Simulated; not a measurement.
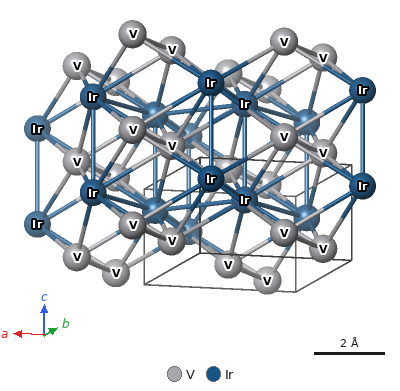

Solid VIr (set up in Cmmm), before the relaxation. A ball-and-stick model of the cell of the calculation, repeated 2 × 2 × 2 with one cell outlined, seen from a free direction.

Case: relaxed again under DFT PBEsol, scalar-relativistic, plane waves, PAW.

Method: DFT PBEsol, scalar-relativistic, plane waves, PAW.

The input:
```yaml
crystal:
  lattice:
    - [2.9095174909, -3.3765913553, 0.0]
    - [2.9095174909, 3.3765913553, 0.0]
    - [0.0, 0.0, 2.8126824459]
  atoms:
    - { symbol: V, position: [0.2962062564, 0.2962062564, 0.0] }
    - { symbol: V, position: [0.7037937436, 0.7037937436, 0.0] }
    - { symbol: Ir, position: [0.7841904608, 0.2158095392, 0.5] }
    - { symbol: Ir, position: [0.2158095392, 0.7841904608, 0.5] }
basis:
  ecutwfc: 420
kpoints:
  mp_grid: { grid: [10, 10, 14] }
hamiltonian:
  xc: pbesol
scf:
  occupations: { method: gaussian, width: 0.1 }
output:
  forces: true
  stress: true
  eigenvalues: true
relax:
  adjacent_minimum: "off"
  f_tol: 0.005
  max_steps: 50
  cell: { stress_tol: 0.05 }
```

> Where does the relaxation end?

No atom moves by more than 0.005 Å relative to the cell. The volume changes by −3.3 %, with a = b 4.457 → 4.409 Å (−1.1 %), c 2.813 → 2.780 Å (−1.2 %), γ 98.5° → 98.4°. Among the contacts that change: Ir3–Ir4 2.915 → 2.877 Å, V1–V1 2.813 → 2.780 Å, Ir3–Ir3 2.813 → 2.780 Å, V1–Ir3 2.659 → 2.630 Å. The space group stays Cmmm (No. 65). After 3 accepted moves (5 points after the start) the energy has fallen by 53.3 meV per cell of the calculation. Largest force component: 0.0053 eV/Å at the start, 0.002 eV/Å at the end. The pressure goes from −9.19 to 0.01 GPa. The line search rejected the trial step at point 1 of the run. At 1 point the geometry stayed and the basis and grid were re-selected for the new cell (energy shift of 0.8 meV per cell of the calculation at most each time). The run took of the order of 2.4 core-minutes on a shared host.

Step by step:

| step | E − E(0), meV/atom | largest force component, eV/Å | pressure, GPa | volume, Å³/atom | note |
| --- | --- | --- | --- | --- | --- |
| 0 | 0.00 | 0.0053 | -9.19 | 13.816 |  |
| 1 | 1.12 | 0.2358 | 10.70 | 12.930 | rejected |
| 2 | -13.43 | 0.0492 | -0.67 | 13.396 |  |
| 3 | -13.52 | 0.0292 | -0.02 | 13.366 |  |
| 4 | -13.54 | 0.0019 | 0.00 | 13.366 |  |
| 5 | -13.33 | 0.0020 | 0.01 | 13.366 | same geometry, new basis |

The end point in the same view:

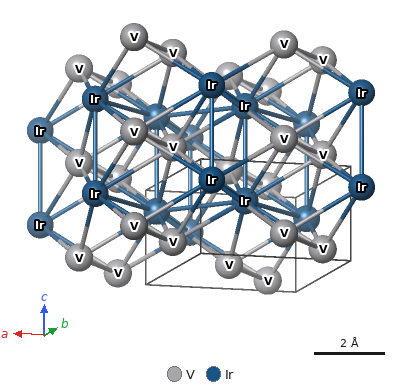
